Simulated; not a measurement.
# A series of single points on TaN

System: TaN (P-62m, 6 atoms in the cell).
Method: DFT PBEsol, scalar-relativistic, plane waves, PAW, no spin polarisation.

The 7 runs differ only in the geometry, by a shift of atoms along one path in a fixed cell. The shift s is measured from run 4: N4 moves along the Cartesian direction (1.00, 0.00, 0.00), and N5 and N6 with it in fixed proportion. The structure derives from an entry of the Crystallography Open Database.

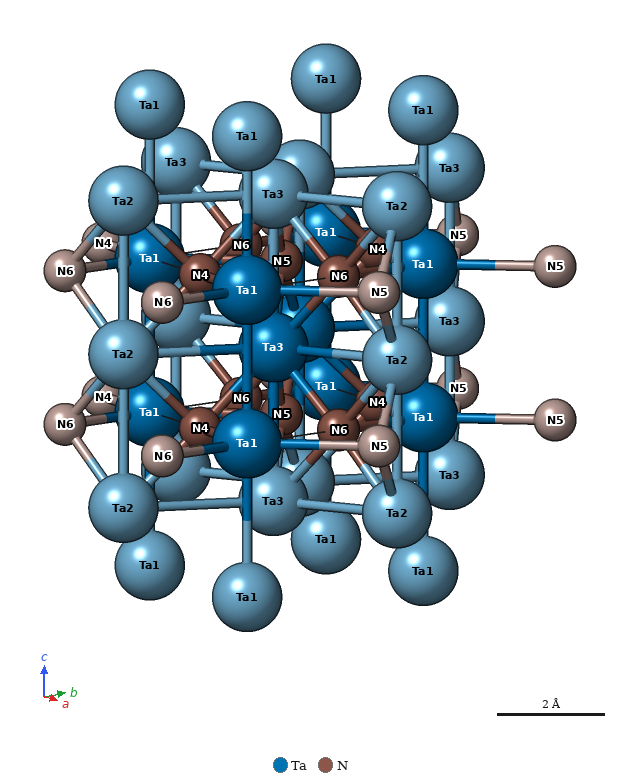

Figure 1. The structure of run 4 (ball-and-stick view of the cell of the calculation, seen slightly off an axis; neighbours outside the cell are drawn fainter; atoms are numbered from 1 in the order of the input).

### Input of run 4
```yaml
crystal:
  lattice:
    - [5.205089413, 0.0, 0.0]
    - [-2.6025447065, 4.5077396606, 0.0]
    - [0.0, 0.0, 2.9035873944]
  atoms:
    - { symbol: Ta, position: [0.0, 0.0, 0.0] }
    - { symbol: Ta, position: [0.3333333333, 0.6666666667, 0.5] }
    - { symbol: Ta, position: [0.6666666667, 0.3333333333, 0.5] }
    - { symbol: "N", position: [0.5187316667, 0.0, 0.0] }
    - { symbol: "N", position: [0.4812683333, 0.4812683333, 0.0] }
    - { symbol: "N", position: [0.0, 0.5187316667, 0.0] }
basis:
  ecutwfc: 420
kpoints:
  mp_grid: { grid: [12, 12, 16] }
hamiltonian:
  xc: pbesol
scf:
  occupations: { method: gaussian, width: 0.15 }
output:
  forces: true
  stress: true
  eigenvalues: true
```

Command:
```bash
dft run input.yaml --threads 2 --pin off --max-ram 5120MiB --backend cpu --events-out ev --progress --plain --runs-dir out
```

Run 5 differs from it as follows:
```diff
-    - { symbol: "N", position: [0.5187316667, 0.0, 0.0] }
-    - { symbol: "N", position: [0.4812683333, 0.4812683333, 0.0] }
-    - { symbol: "N", position: [0.0, 0.5187316667, 0.0] }
+    - { symbol: "N", position: [0.5312194445, 0.0, 0.0] }
+    - { symbol: "N", position: [0.4687805555, 0.4687805555, 0.0] }
+    - { symbol: "N", position: [0.0, 0.5312194445, 0.0] }
```

### Results, with one run withheld

| run | shift s of N4 (Å) | free energy per atom, from the lowest run given (meV) | pressure (GPa) | force along the path (eV/Å) |
| --- | --- | --- | --- | --- |
| 1 | −0.3575 | 0.00 | −3.26 | −7.231 |
| 2 | −0.0650 | 193.81 | −0.08 | 1.479 |
| 3 | −0.0325 | 182.06 | −0.28 | 2.837 |
| 4 | 0.0000 | 163.37 | −0.59 | 4.035 |
| 5 | 0.0650 | ? | ? | ? |
| 6 | 0.0975 | 75.22 | −2.06 | 6.528 |
| 7 | 0.1300 | 38.56 | −2.66 | 6.975 |

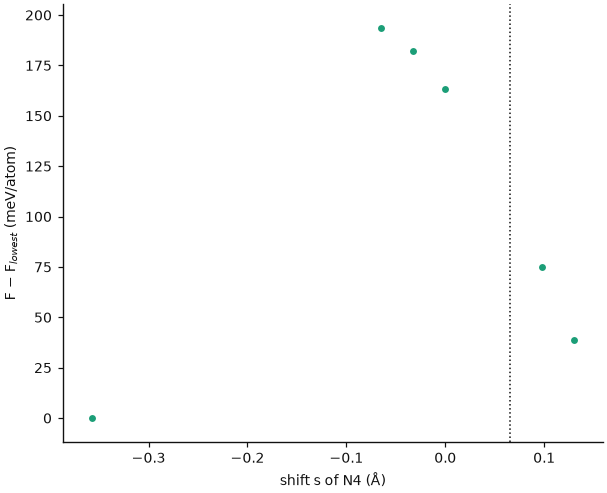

Figure 2. Free energy per atom of the runs given; the dotted line marks run 5.

Estimate the energy of run 5 from the others.

A cubic polynomial in the coordinate, fitted to the 6 runs given, misses them by at most 0.94 meV per atom. With x = s + 0.0379, it reads F = 184.07 − 456.9 x − 2726.1 x² + 1582.3 x³ (meV per atom). At run 5 it gives 109.91 meV per atom, and the run itself gives 108.94. The slope of the fit gives a force −dF/ds of 5.806 eV/Å along the path (summed over the atoms that move), and the printed forces give 5.889 eV/Å. The fit has no minimum inside this range. So low a polynomial doesn't follow these energies more closely.

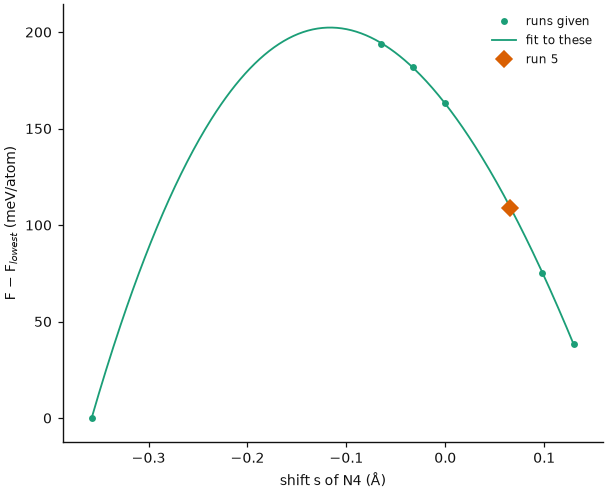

Figure 3. The fit and the withheld run.

### Output, shortened to warnings, some set-up lines, iterations and results (run 5)
```
Basis set: ecut = 420 eV, 1287 PW (Γ), exchange–correlation on 72×72×40 points (8 copies of the dense FFT grid, shifted against one another)
Symmetry: 12 space group operations
k-points: 171 of 2304 (time reversal used)
Initial density: superposition of atomic densities (neutral atoms: chi_scale 0, normalization atom), corrected by the library's trained network
[...]
SCF iter   1: F=—  HF=-30560.811900 eV  |F-HF|=—  |Δ(HF+E_count)|=         —  Δρ=1.10e-2  dr2=1.07e-1  ethr=1.77e-3  ⟨swp⟩=5.0  Hψ=22720  notcnv=0
SCF iter   2: F=—  HF=-30560.795484 eV  |F-HF|=—  |Δ(HF+E_count)|=   1.64e-2  Δρ=4.33e-3  dr2=1.29e-2  ethr=1.98e-4  ⟨swp⟩=1.3  Hψ=7105  notcnv=0  defer=1
SCF iter   3: F=—  HF=-30560.793393 eV  |F-HF|=—  |Δ(HF+E_count)|=   2.09e-3  Δρ=2.05e-3  dr2=2.97e-3  ethr=2.39e-5  ⟨swp⟩=2.0  Hψ=6069  notcnv=0  defer=1
SCF iter   4: F=—  HF=-30560.792713 eV  |F-HF|=—  |Δ(HF+E_count)|=   6.81e-4  Δρ=4.80e-4  dr2=1.34e-4  ethr=5.49e-6  ⟨swp⟩=2.0  Hψ=7552  notcnv=0  defer=1
SCF iter   5: F=—  HF=-30560.792681 eV  |F-HF|=—  |Δ(HF+E_count)|=   3.17e-5  Δρ=1.26e-4  dr2=7.33e-6  ethr=2.49e-7  ⟨swp⟩=2.0  Hψ=7980  notcnv=0  defer=1
SCF iter   6: F=—  HF=-30560.792730 eV  |F-HF|=—  |Δ(HF+E_count)|=   4.87e-5  Δρ=2.13e-5  dr2=3.55e-7  ethr=1.36e-8  ⟨swp⟩=2.8  Hψ=9442  notcnv=0  defer=1
SCF iter   7: F=-30560.792730 eV  HF=-30560.792730 eV  |F-HF|=3.55e-9  |Δ(HF+E_count)|=   5.73e-8  Δρ=3.52e-6  dr2=7.89e-9  ethr=1.85e-10  ⟨swp⟩=9.6  Hψ=23111  notcnv=0
SCF 1 converged in 7 iterations: F = -30560.792730 eV  dr2 = 7.89e-9
SCF converged after 7 iterations
Free energy (F): -30560.792730 eV
Harris-Foulkes:  -30560.792730 eV  (|F-HF|=3.55e-9)
Internal energy: -30560.786227 eV  (E = F + TS)
E sigma→0 (E₀):  -30560.789478 eV
Entropy (-TS):   -0.006503 eV (-1.084 meV/atom)
Fermi energy:    19.471914 eV
--- Per-component energies (eV) ---
  E_band       = -226.774268
  E_kinetic    = 1496.312699
  E_local      = -2075.632331  (includes V_loc(G=0)·N_el)
  E_nonlocal   = 188.431540
  E_hartree    = 705.870149
  E_xc         = -832.341512
  E_vxc        = -843.216317  (∫ρ·V_xc dr)
  E_paw        = -25185.891341  (= ΣΔE_a)
  E_vpaw       = -404.411334  (= ΣTr[D̂ρ^β])
  E_aug_tail   = 0.000811  (compensation charges beyond the density's cutoff)
  E_ewald      = -4858.261479
  E_core_change = 0.725236  (= ΣΔE_core)
  E_smearing   = -0.006503  (= −TS)
  E_closure    = 0.000000  (closes the sum)
  Σ components = -30560.792730   (vs F -30560.792730, Δ=0.00e0)
--- Forces (eV/Å), atoms counted from 1 ---
  atom   1  Ta     0.00000000     0.00000000     0.00000000
  atom   2  Ta     0.00000000    -0.00000000     0.00000000
  atom   3  Ta     0.00000000     0.00000000     0.00000000
  atom   4  N      1.96290038    -0.00000000     0.00000000
  atom   5  N     -0.98145019    -1.69992159     0.00000000
  atom   6  N     -0.98145019     1.69992159     0.00000000
  max |Σ_I F_I| component: 2.22e-16 eV/Å
--- Stress (GPa, compression-positive) ---
       -2.304909       0.000000       0.000000
        0.000000      -2.304909       0.000000
        0.000000       0.000000       0.099662
  P = ⅓ Tr σ = -1.5034 GPa (-15.034 kbar)
```

Notes: Spin–orbit coupling is left out, which matters for Ta.

Run times: 7 timed runs behind this (PBEsol single point; inputs of 6 atoms) took 28 to 30 s of wall time each (median 29 s), on 2 threads of Intel Xeon at 2.5 GHz (Skylake/Cascade Lake). The hosts were shared, so the times are rough. The program was a development build.
